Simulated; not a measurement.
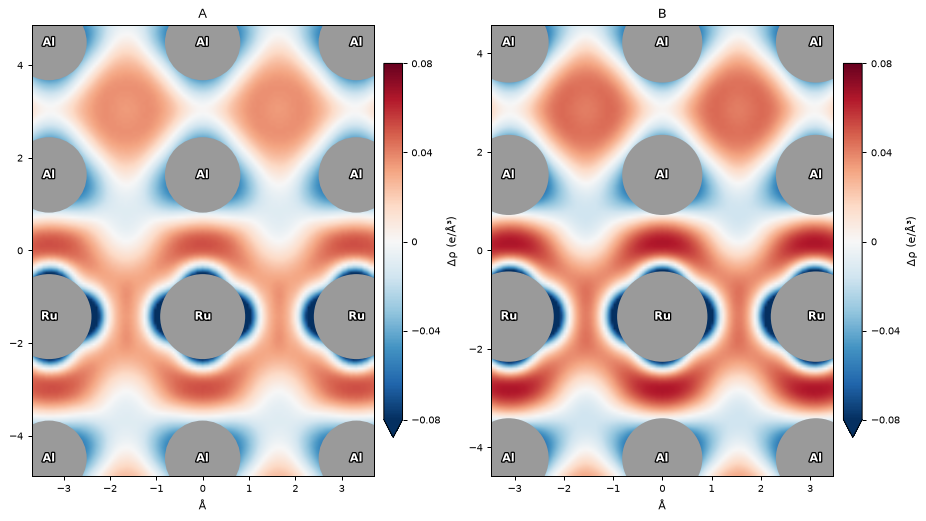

Al2Ru: deformation density on the (100) plane of the conventional cell at two volumes, with the same fractional coordinates and one colour scale. Grey discs cover the cores.

Space group I4/mmm. The cell comes from a database of computed structures, not from a measurement.

Method: DFT PBE, scalar-relativistic, plane waves, PAW.

### How do the two volumes compare, and how does the bonding charge respond?

A is the larger cell: A has 120 % of the volume of B.
- From B to A, Ru–Ru goes from 3.12 to 3.32 Å, and Δρ at its midpoint from +0.04 to +0.03 e/Å³.
- The pressure is 4 GPa in B and −19 GPa in A.
- The rearranged charge is 0.24 e an atom in B and 0.24 e in A.
- The scaled cell isn't relaxed: forces reach 0.4 eV/Å.

Run times: of two timed runs behind this (inputs of 3 atoms), the shorter took 39 s of wall time and the longer 40 s, on one thread of Intel Xeon Platinum 8488C (Sapphire Rapids). The hosts were shared with other jobs. The program was a development build.
